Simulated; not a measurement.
# Nudged elastic band, with input and output: Zr5O8 (part 2 of 2)

The same run, continued: Zr5O8 (defect cell, 13 atoms in the cell); DFT PBE, scalar-relativistic, plane waves, PAW, no spin polarisation; cutoff 420 eV, 2×2×2 k-mesh, Gaussian smearing of 0.05 eV. The structure derives from an entry of the Crystallography Open Database. The run did not end well. One setting was made poor on purpose. It belongs to a series of runs on one base structure; here: band between the two ends.

Geometry of the input (Å; fractional positions):
```
-3.5916  -3.5916  0.0000
3.5916  -3.5916  0.0000
0.0000  0.0000  5.1790
Zr 0.4971  0.5031  -0.0042
Zr -0.0030  0.5032  0.4930
O  0.2476  0.7536  0.2526
O  0.2465  0.7524  0.7568
O  0.2477  0.2527  0.2526
O  0.2465  0.2538  0.7568
Zr -0.0028  0.0031  -0.0043
Zr 0.4970  0.0032  0.5060
O  0.7467  0.2526  0.2526
O  0.7478  0.2538  0.7568
O  0.7467  0.7537  0.2526
O  0.7478  0.7524  0.7568
Zr 0.4972  0.0031  0.0140
```

Output, continued:
```
NEB iter  36: max|band force component| = 4.113e-1 eV/Å  barrier→ = 11.9669 eV  barrier← = 12.0178 eV  CI = image 2  Δτ_max = 0.0071 Å  (19 SCF iters)
NEB image 1
NEB image 2
NEB image 3
NEB iter  37: max|band force component| = 5.039e-1 eV/Å  barrier→ = 11.9608 eV  barrier← = 12.0117 eV  CI = image 2  Δτ_max = 0.0099 Å  (17 SCF iters)
NEB image 1
NEB image 2
NEB image 3
NEB iter  38: max|band force component| = 6.531e-1 eV/Å  barrier→ = 11.9504 eV  barrier← = 12.0013 eV  CI = image 2  Δτ_max = 0.0144 Å  (21 SCF iters)
NEB image 1
NEB image 2
NEB image 3
NEB iter  39: max|band force component| = 9.286e-1 eV/Å  barrier→ = 11.9302 eV  barrier← = 11.9811 eV  CI = image 2  Δτ_max = 0.0217 Å  (23 SCF iters)
NEB image 1
NEB image 2
NEB image 3
NEB iter  40: max|band force component| = 1.483e0 eV/Å  barrier→ = 11.8834 eV  barrier← = 11.9343 eV  CI = image 2  Δτ_max = 0.0354 Å  (27 SCF iters)
NEB image 1
NEB image 2
NEB image 3
NEB iter  41: max|band force component| = 2.273e0 eV/Å  barrier→ = 11.7667 eV  barrier← = 11.8175 eV  CI = image 2  Δτ_max = 0.0596 Å  (28 SCF iters)
NEB image 1
NEB image 2
NEB image 3
NEB iter  42: max|band force component| = 3.635e0 eV/Å  barrier→ = 11.4741 eV  barrier← = 11.5249 eV  CI = image 2  Δτ_max = 0.1047 Å  (30 SCF iters)
NEB image 1
NEB image 2
NEB image 3
NEB iter  43: max|band force component| = 5.539e0 eV/Å  barrier→ = 10.6123 eV  barrier← = 10.6631 eV  CI = image 2  Δτ_max = 0.1884 Å  (30 SCF iters)
NEB image 1
NEB image 2
NEB image 3
NEB iter  44: max|band force component| = 5.372e0 eV/Å  barrier→ = 8.6942 eV  barrier← = 8.7451 eV  CI = image 2  Δτ_max = 0.2000 Å  (29 SCF iters)
NEB image 1
NEB image 2
NEB image 3
NEB iter  45: max|band force component| = 4.009e0 eV/Å  barrier→ = 7.0868 eV  barrier← = 7.1377 eV  CI = image 2  Δτ_max = 0.0630 Å  (27 SCF iters)
NEB image 1
preconditioner: auto → LDOS  [insulator: Δε(μ)=0.122 eV  Ē_g=17.341 eV  σ=0.050 eV  W_gap=0.91  n_scr=32 (ndim 8)  ℏωp=31.8 eV  f_vac=0.021  D(μ)=1.72/eV (n_scr^D=6)  ε∞_Penn≈4.4  β→1.0]
NEB image 2
preconditioner: auto → Resta (q_TF=auto, 2.633 Å⁻¹)  ε∞=4.4  [insulator: Δε(μ)=0.071 eV  Ē_g=17.237 eV  σ=0.050 eV  W_gap=0.68  n_scr=32 (ndim 8)  ℏωp=31.8 eV  f_vac=0.008  D(μ)=4.73/eV (n_scr^D=32)  ε∞_Penn≈4.4]
NEB image 3
[...]
iter 1 solved again at ethr=2.63e-5 eV; its pass at ethr=3.10e-3 eV (dr2=2.84e-2 eV) is discarded
SCF iter   1: F=—  HF=-25469.185254 eV  |F-HF|=—  |Δ(HF+E_count)|=         —  Δρ=4.14e-3  dr2=2.80e-2  ethr=2.63e-5  ⟨swp⟩=3.2  Hψ=2248  notcnv=0
preconditioner: auto → LDOS  [insulator: Δε(μ)=0.111 eV  Ē_g=17.341 eV  σ=0.050 eV  W_gap=0.88  n_scr=32 (ndim 8)  ℏωp=31.8 eV  f_vac=0.021  D(μ)=1.99/eV (n_scr^D=6)  ε∞_Penn≈4.4  β→1.0]
SCF iter   2: F=—  HF=-25469.183179 eV  |F-HF|=—  |Δ(HF+E_count)|=   2.07e-3  Δρ=2.40e-3  dr2=1.26e-2  ethr=2.60e-5  ⟨swp⟩=2.6  Hψ=1030  notcnv=0
SCF iter   3: F=—  HF=-25469.179866 eV  |F-HF|=—  |Δ(HF+E_count)|=   3.31e-3  Δρ=6.98e-4  dr2=1.00e-3  ethr=1.16e-5  ⟨swp⟩=2.0  Hψ=944  notcnv=0
SCF iter   4: F=—  HF=-25469.179660 eV  |F-HF|=—  |Δ(HF+E_count)|=   2.06e-4  Δρ=1.86e-4  dr2=6.93e-5  ethr=9.30e-7  ⟨swp⟩=2.0  Hψ=836  notcnv=0
SCF iter   5: F=—  HF=-25469.179566 eV  |F-HF|=—  |Δ(HF+E_count)|=   9.43e-5  Δρ=7.37e-5  dr2=9.03e-6  ethr=6.42e-8  ⟨swp⟩=2.0  Hψ=790  notcnv=0
SCF iter   6: F=—  HF=-25469.179565 eV  |F-HF|=—  |Δ(HF+E_count)|=   7.78e-7  Δρ=2.87e-5  dr2=1.14e-6  ethr=8.37e-9  ⟨swp⟩=2.0  Hψ=790  notcnv=0
SCF iter   7: F=—  HF=-25469.179565 eV  |F-HF|=—  |Δ(HF+E_count)|=   1.36e-7  Δρ=1.02e-5  dr2=1.45e-7  ethr=1.05e-9  ⟨swp⟩=2.0  Hψ=830  notcnv=0
SCF iter   8: F=-25469.179565 eV  HF=-25469.179565 eV  |F-HF|=1.15e-8  |Δ(HF+E_count)|=   2.23e-9  Δρ=4.03e-6  dr2=2.11e-8  ethr=9.26e-11  ⟨swp⟩=4.2  Hψ=1635  notcnv=0
SCF 140 converged in 8 iterations: F = -25469.179565 eV  dr2 = 2.11e-8
NEB iter  46: max|band force component| = 3.065e0 eV/Å  barrier→ = 6.6073 eV  barrier← = 6.6582 eV  CI = image 2  Δτ_max = 0.1045 Å  (22 SCF iters)
```

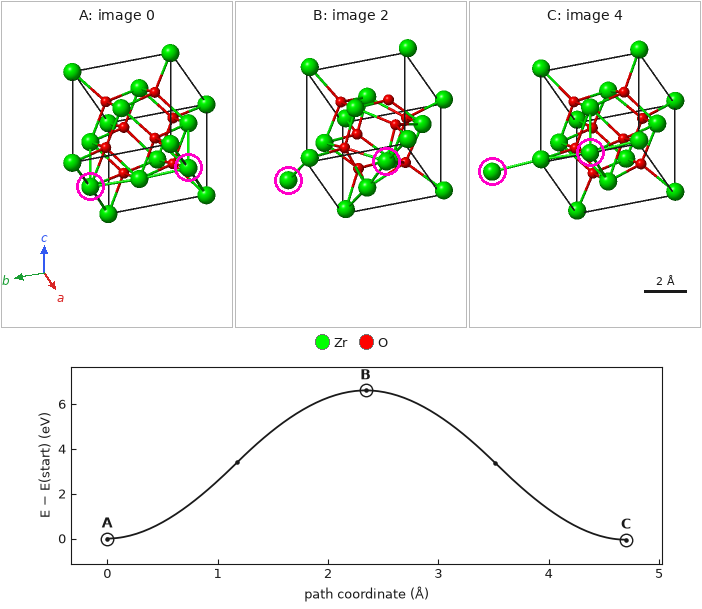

**Figure 1.** Images of the last band (counted from 0; ball-and-stick, simulation cell, seen at an oblique angle), with the moving atom and its periodic copies ringed, above the energy along the path; the line is a cubic interpolation that uses the forces. The highest image is number 2, 6.607 eV above the start and 6.658 eV above the end (the climbing image); the end lies 0.051 eV below the start. The path is 4.70 Å long, and Zr13 moves most (3.55 Å). The band had not converged after 46 iterations.

```
Step failed. What follows is not a result of the run: it is the report of the last solve that finished, which converged after 8 SCF iterations.
Free energy (F): -25469.179565 eV
Harris-Foulkes:  -25469.179565 eV  (|F-HF|=1.15e-8)
Internal energy: -25469.175833 eV  (E = F + TS)
E sigma→0 (E₀):  -25469.177699 eV
Entropy (-TS):   -0.003732 eV (-0.287 meV/atom)
Fermi energy:    17.713130 eV
--- Per-component energies (eV) ---
  E_band       = -67.509463
  E_kinetic    = 3153.815762
  E_local      = -4917.534313  (includes V_loc(G=0)·N_el)
  E_nonlocal   = 778.017620
  E_hartree    = 1676.692212
  E_xc         = -1426.331468
  E_vxc        = -1745.545074  (∫ρ·V_xc dr)
  E_paw        = -16037.722340  (= ΣΔE_a)
  E_vpaw       = -689.665763  (= ΣTr[D̂ρ^β])
  E_aug_tail   = 0.020093  (compensation charges beyond the density's cutoff)
  E_ewald      = -8696.133399
  E_smearing   = -0.003732  (= −TS)
  E_closure    = -0.000000  (closes the sum)
  Σ components = -25469.179565   (vs F -25469.179565, Δ=0.00e0)
--- Forces (eV/Å), atoms counted from 1 ---
  atom   1  Zr    -1.82057698     0.84724384    -0.16853823
  atom   2  Zr    -0.35984483     0.47099218     0.66035616
  atom   3  O     -0.95497032    -0.04109886     0.38352858
  atom   4  O     -0.16322873    -0.02186628    -0.01304382
  atom   5  O     -0.65918003     1.41621806    -0.76932095
  atom   6  O     -0.90710633    -0.19480617     0.97592218
  atom   7  Zr    -0.92582509    -1.24453080    -0.03437738
  atom   8  Zr     0.09130610    -0.38845594    -0.22811869
  atom   9  O      0.28187924     0.13556465    -0.04203845
  atom  10  O     -0.89664790    -0.29366970    -0.02338645
  atom  11  O      0.09973396    -0.60571671    -0.78102639
  atom  12  O      0.38971245    -0.08200929     0.36874039
  atom  13  Zr     5.82469678     0.00211582    -0.32870131
  max |Σ_I F_I| component: 5.17e-5 eV/Å
--- Band table (eV; the first three rows and the last of 8) ---
  k-point 0: bands = ["-32.9313", "-32.5743", "-32.4423", "-32.2207", "-31.2178", "-12.1215", "-12.0499", "-11.9057", "-11.4022", "-11.2145", "-11.1856", "-10.8502", "-10.7541", "-10.6484", "-10.6342", "-10.5339", "-10.4928", "-9.5835", "-9.3052", "-8.5014", "-3.9829", "-2.6814", "-2.5259", "-2.3582", "-1.7794", "-1.5957", "-1.5481", "-1.1850", "8.2515", "8.4144", "8.7299", "8.7621", "8.9816", "9.3192", "10.7358", "10.8268", "11.0009", "11.0322", "11.2579", "11.3502", "11.6899", "12.1596", "12.5506", "12.5981", "12.7126", "12.8792", "12.9373", "13.0611", "13.4689", "13.8148", "14.2134", "14.3002", "16.1994", "17.1423", "17.8515", "17.9291", "18.8068", "19.0878", "19.2389", "19.4120", "19.6225", "19.9412", "20.3129", "20.5194", "20.7850", "21.1221", "21.1615"]
  k-point 1: bands = ["-32.9295", "-32.5046", "-32.4986", "-32.2242", "-31.2352", "-11.9598", "-11.8400", "-11.7545", "-11.3224", "-11.2995", "-11.2088", "-10.9842", "-10.9316", "-10.7469", "-10.6485", "-10.5546", "-10.4519", "-9.8882", "-9.2853", "-8.5051", "-3.0366", "-2.7293", "-2.3475", "-2.2663", "-2.1493", "-1.9647", "-1.7750", "-1.3559", "8.8135", "9.0046", "9.0554", "9.3890", "9.5398", "9.8143", "9.8696", "10.0438", "10.3284", "10.7698", "10.8385", "11.1959", "11.5365", "11.8106", "11.9884", "12.4195", "12.6979", "13.0444", "13.2913", "13.3117", "13.3698", "13.5374", "13.8005", "14.0290", "16.6184", "17.5061", "17.6145", "18.4866", "18.9441", "19.0826", "19.3803", "19.8070", "19.9305", "20.4934", "20.5711", "20.7497", "20.9855", "21.2396", "21.5123"]
  k-point 2: bands = ["-32.9293", "-32.5326", "-32.4256", "-32.2692", "-31.2376", "-12.1796", "-11.8275", "-11.5806", "-11.4224", "-11.2054", "-11.0956", "-10.9601", "-10.8955", "-10.7499", "-10.5999", "-10.5362", "-10.4936", "-9.6359", "-9.5041", "-8.7384", "-2.9739", "-2.7524", "-2.5871", "-2.3122", "-2.0922", "-1.9063", "-1.7525", "-1.2622", "9.0819", "9.2069", "9.3416", "9.5481", "9.5928", "9.7733", "9.8956", "10.2749", "10.3775", "10.6702", "10.7726", "11.2434", "11.4778", "11.6929", "12.0238", "12.1800", "12.5055", "12.5940", "12.9709", "13.1640", "13.4478", "13.6948", "13.7806", "14.1006", "16.0786", "17.0032", "17.8830", "18.2303", "18.9597", "19.2942", "19.4466", "19.7692", "19.8389", "20.1071", "20.6879", "20.7942", "21.4971", "21.7465", "21.8911"]
  k-point 7: bands = ["-32.9285", "-32.5003", "-32.4430", "-32.2284", "-31.3091", "-11.9644", "-11.7900", "-11.3903", "-11.3292", "-11.2343", "-11.0758", "-10.9842", "-10.7670", "-10.6777", "-10.5960", "-10.4438", "-10.4171", "-10.1575", "-9.7174", "-9.0138", "-3.4236", "-2.6908", "-2.5443", "-2.4806", "-1.8381", "-1.7302", "-1.5194", "-1.3446", "8.8048", "9.3131", "9.8000", "9.9359", "10.0387", "10.0955", "10.4022", "10.6303", "10.8657", "10.9500", "11.1394", "11.5297", "11.6307", "11.7529", "11.8254", "11.8843", "12.0538", "12.1271", "12.2244", "12.3928", "12.8109", "12.8840", "12.9577", "13.6762", "16.2091", "17.7569", "18.1379", "18.4055", "18.7858", "18.9139", "19.0107", "19.5184", "19.8688", "20.2454", "20.5432", "20.6378", "21.3945", "21.8589", "22.4027"]
End of that report.
this run last wrote the band of iteration 46 to [file]
Error: NEB band did not converge after 46 iterations: max|band force component| = 3.07e0 eV/Å (threshold 5.0e-2); raise `neb.max_iterations` in a new run, which can start from the last band evaluated (`neb.initial_path`, with `crystal.atoms` and `neb.final_atoms` set to its first and last images), add images, or start from endpoints closer to local minima. Where this run's directory can be resumed (`checkpoint.write`), a resume goes on for up to `neb.max_iterations` more; to start a new run from the last band, take its images' positions from the `neb_iteration` event of iteration 46 (`data.images[].positions_ang`), in the event stream of the run that computed that iteration (not this run's, if it was resumed behind it). With `checkpoint.write`, `steps/00-neb/state/checkpoint.json` in the run directory holds the last saved band, under `neb.evaluated.images[].positions_ang` (a band under a hybrid functional on support functions is neither saved nor resumed: `neb.initial_path` says where its path is): check the last entry of `neb.iterations` there, which is earlier than 46 if that iteration was not saved or its write failed. If the band's step has no `state` directory and holds `state.next`, a write was cut short, and the file is under `state.next` instead (behind a loss of power it can be under `state.prev`)
this run wrote the band of iteration 46 to [file] as well, whether or not its events were kept: a new run's `neb.initial_path` can list its `images[].positions_ang`
a run's events are kept only if it was started with --events-out <file>, and are in that file
```

The last band as extended XYZ (Å, eV, eV/Å):
```
13
Lattice="-3.5916 -3.5916 0.0000 3.5916 -3.5916 0.0000 0.0000 0.0000 5.1790" Properties=species:S:1:pos:R:3:forces:R:3 image=0 energy=-25472.56026
Zr    0.0215   -3.5926   -0.0217   -0.0005   0.0000  -0.0040
Zr    1.8180   -1.7965    2.5535   -0.0022  -0.0012   0.0004
O     1.8172   -3.5961    1.3082    0.0010   0.0041   0.0033
O     1.8171   -3.5878    3.9193   -0.0001   0.0023  -0.0005
O     0.0181   -1.7971    1.3084    0.0038   0.0019   0.0023
O     0.0264   -1.7969    3.9195    0.0028  -0.0004  -0.0016
Zr    0.0214   -0.0011   -0.0225    0.0007  -0.0003  -0.0017
Zr   -1.7737   -1.7966    2.6205   -0.0001   0.0001   0.0030
O    -1.7745   -3.5892    1.3081   -0.0004  -0.0045   0.0029
O    -1.7742   -3.5975    3.9193   -0.0009  -0.0014   0.0005
O     0.0252   -5.3886    1.3082   -0.0048   0.0002   0.0033
O     0.0164   -5.3884    3.9195   -0.0007  -0.0008  -0.0004
Zr   -1.7746   -1.7970    0.0727    0.0013  -0.0001  -0.0077
13
Lattice="-3.5916 -3.5916 0.0000 3.5916 -3.5916 0.0000 0.0000 0.0000 5.1790" Properties=species:S:1:pos:R:3:forces:R:3 image=1 energy=-25469.16235
Zr    0.1346   -4.0711   -0.0529    1.8594   0.7900  -0.1873
Zr    1.7622   -1.8584    2.5863   -0.1061  -0.3883  -0.1947
O     1.7196   -3.5482    1.2543   -0.3029   0.1757  -0.0681
O     1.8052   -3.6541    3.9248    0.9114  -0.3280  -0.0396
O     0.0546   -1.4276    1.5870    0.6736   1.4444  -0.7361
O     0.0853   -1.8336    3.6677    0.8990  -0.1933   1.0220
Zr    0.1308    0.3244    0.0679    0.9148  -1.2740  -0.0513
Zr   -1.8485   -1.8084    2.6268    0.3625   0.4671   0.5534
O    -1.6816   -3.4993    1.2835    0.9419  -0.0599   0.3836
O    -1.7548   -3.5773    3.9323    0.1844  -0.0352  -0.0256
O    -0.0796   -5.3653    1.4773   -0.1279  -0.5935  -0.7775
O    -0.1031   -5.4831    3.7261   -0.3637  -0.0831   0.3882
Zr   -0.9947   -1.9248    0.0449   -5.8464   0.0780  -0.2669
13
Lattice="-3.5916 -3.5916 0.0000 3.5916 -3.5916 0.0000 0.0000 0.0000 5.1790" Properties=species:S:1:pos:R:3:forces:R:3 image=2 energy=-25465.95296
Zr   -0.0032   -4.3530   -0.0791    0.0182  -0.2370  -0.1855
Zr    1.7985   -1.8387    2.5893    0.1136   0.2908   0.3421
O     1.6245   -3.4381    1.2551   -1.6198   0.8119  -0.1955
O     1.7524   -3.6079    3.9291   -0.0807  -0.2038   0.1001
O    -0.0085   -1.0780    1.6842    0.0024   3.0654   0.4381
O     0.0061   -1.8610    3.5302   -0.0355  -0.0458   0.4172
Zr   -0.0020    0.3497    0.0693   -0.0085  -0.9551  -0.7819
Zr   -1.8016   -1.8426    2.6093   -0.0992   0.2550   0.3209
O    -1.6284   -3.4406    1.2570    1.5976   0.8164  -0.1806
O    -1.7576   -3.6035    3.9295    0.0993  -0.1583   0.1208
O     0.0051   -5.3472    1.5655    0.0018  -0.9315  -0.2145
O    -0.0087   -5.5423    3.6284    0.0098  -1.1361  -0.7940
Zr   -0.0008   -2.1253    0.1716    0.0008  -1.5722   0.6127
13
Lattice="-3.5916 -3.5916 0.0000 3.5916 -3.5916 0.0000 0.0000 0.0000 5.1790" Properties=species:S:1:pos:R:3:forces:R:3 image=3 energy=-25469.17956
Zr   -0.1386   -4.0693   -0.0477   -1.8206   0.8472  -0.1685
Zr    1.8443   -1.8068    2.6184   -0.3598   0.4710   0.6604
O     1.6783   -3.4977    1.2859   -0.9550  -0.0411   0.3835
O     1.7504   -3.5809    3.9356   -0.1632  -0.0219  -0.0130
O    -0.0671   -1.4320    1.5823   -0.6592   1.4162  -0.7693
O    -0.0806   -1.8357    3.6655   -0.9071  -0.1948   0.9759
Zr   -0.1345    0.3234    0.0713   -0.9258  -1.2445  -0.0344
Zr   -1.7659   -1.8573    2.6029    0.0913  -0.3885  -0.2281
O    -1.7244   -3.5535    1.2590    0.2819   0.1356  -0.0420
O    -1.8116   -3.6513    3.9286   -0.8966  -0.2937  -0.0234
O     0.0859   -5.3667    1.4775    0.0997  -0.6057  -0.7810
O     0.0892   -5.4811    3.7279    0.3897  -0.0820   0.3687
Zr    0.9962   -1.9213    0.0457    5.8247   0.0021  -0.3287
13
Lattice="-3.5916 -3.5916 0.0000 3.5916 -3.5916 0.0000 0.0000 0.0000 5.1790" Properties=species:S:1:pos:R:3:forces:R:3 image=4 energy=-25472.61112
Zr   -0.0252   -3.5930   -0.1496   -0.0028  -0.0048   0.0140
Zr    1.7707   -1.7973    2.6098    0.0014   0.0008   0.0045
O     1.7302   -3.5942    1.3019    0.0035   0.0141  -0.0083
O     1.8102   -3.5919    3.9191    0.0135  -0.0281  -0.0064
O    -0.0258   -1.8373    1.3021    0.0089  -0.0007  -0.0054
O    -0.0243   -1.7578    3.9194   -0.0287   0.0145  -0.0097
Zr   -0.0255   -0.0017    0.1908    0.0000   0.0043   0.0117
Zr   -1.8210   -1.7973    2.6105   -0.0013  -0.0010   0.0009
O    -1.7811   -3.5921    1.3017    0.0003  -0.0122  -0.0057
O    -1.8608   -3.5943    3.9190   -0.0117   0.0269  -0.0061
O    -0.0246   -5.3489    1.3019   -0.0125  -0.0021  -0.0047
O    -0.0260   -5.4286    3.9194    0.0247  -0.0112  -0.0075
Zr    1.7705   -1.7972    0.0203    0.0047  -0.0006   0.0227
```

What the run reported:

```csv
quantity,value
outcome,not converged
"highest image above the start (band not converged)",6.607 eV
"highest image above the end",6.658 eV
hardware,"1 thread of Arm Neoverse V2, 24 GiB of memory available, shared host"
wall time,8 min
peak memory,0.53 GiB
```

What went wrong:

The run did not converge: “NEB band did not converge after 46 iterations: max|band force component| = 3.07e0 eV/Å (threshold 5.0e-2); raise `neb.max_iterations` in a new run, which can start from the last band evaluated (`neb.initial_path`, with `crystal.atoms` and `neb.final_atoms` set to its first and last images), add images, or start from endpoints closer to local minima …” Its last values aren't those of a finished run. A deliberately poor setting: stiff spring.
